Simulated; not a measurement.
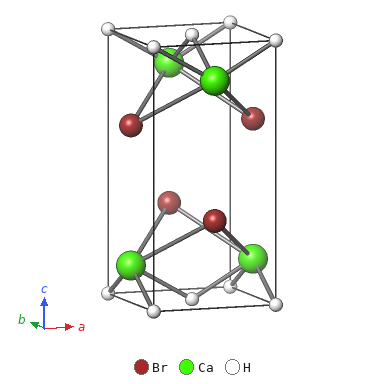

System: CaHBr, space group P4/nmm (No. 129). The picture shows the cell.

Input file:
```
crystal:
  lattice:
    - [3.858, 0.0, 0.0]
    - [0.0, 3.858, 0.0]
    - [0.0, 0.0, 7.911]
  atoms:
    - { symbol: Br, position: [0.5, 0.0, 0.33] }
    - { symbol: Br, position: [0.0, 0.5, 0.67] }
    - { symbol: Ca, position: [0.5, 0.0, 0.86] }
    - { symbol: Ca, position: [0.0, 0.5, 0.14] }
    - { symbol: H, position: [0.5, 0.5, 0.0] }
    - { symbol: H, position: [0.0, 0.0, 0.0] }
hamiltonian:
  xc: pbe
  pseudopotentials: { kind: paw }
kpoints:
  mp_grid: { grid: [6, 6, 4] }
scf:
  occupations: { method: fixed }
phonons:
  method: dfpt
  dielectric: true
  rigid_motions: translations
```

Command:
```bash
dft run input.yaml --threads 2 --pin off --max-ram 5632MiB --backend cpu --events-out ev --progress --plain --runs-dir out
```

Computed with an electronic-structure code: Born effective charges by linear response at the zone centre, in units of the proton charge, Cartesian axes of the given cell; plane-wave DFT, no spin polarisation. Level: PBE.

```csv
setting,value
k mesh,6×6×4
occupations,fixed
potentials,built-in PAW
wave cutoff,420 eV
density cutoff,1680 eV
program settings,"xc grid level 2, xc grid task dfpt_response"
```

Describe the result: the mean Born effective charge of each atom. The cases: Br 1; Br 2; Ca 1; Ca 2; H 1; H 2.

Ca 1 and Ca 2 share the largest size, 2.16 e, and the charges add up to 0.00 e. Ca 1 and Ca 2 are equally anisotropic; for Ca 1: its diagonal components run from 1.94 to 2.27 e. The Born charge xx, in e, is −1.308 for Br 1, −1.308 for Br 2, 2.272 for Ca 1, 2.272 for Ca 2, −0.963 for H 1 and −0.963 for H 2. The Born charge zz, in e, is −1.150 for Br 1, −1.150 for Br 2, 1.935 for Ca 1, 1.935 for Ca 2, −0.786 for H 1 and −0.786 for H 2.

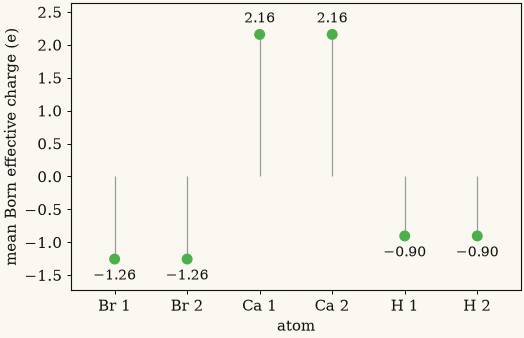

Run time: the PBE phonon run behind this took 3.9 min (wall time) on 2 threads of Intel Xeon at 2.5 GHz (Skylake/Cascade Lake), with a peak memory of 0.96 GiB. The host was shared, so the time is rough. The program was a development build.
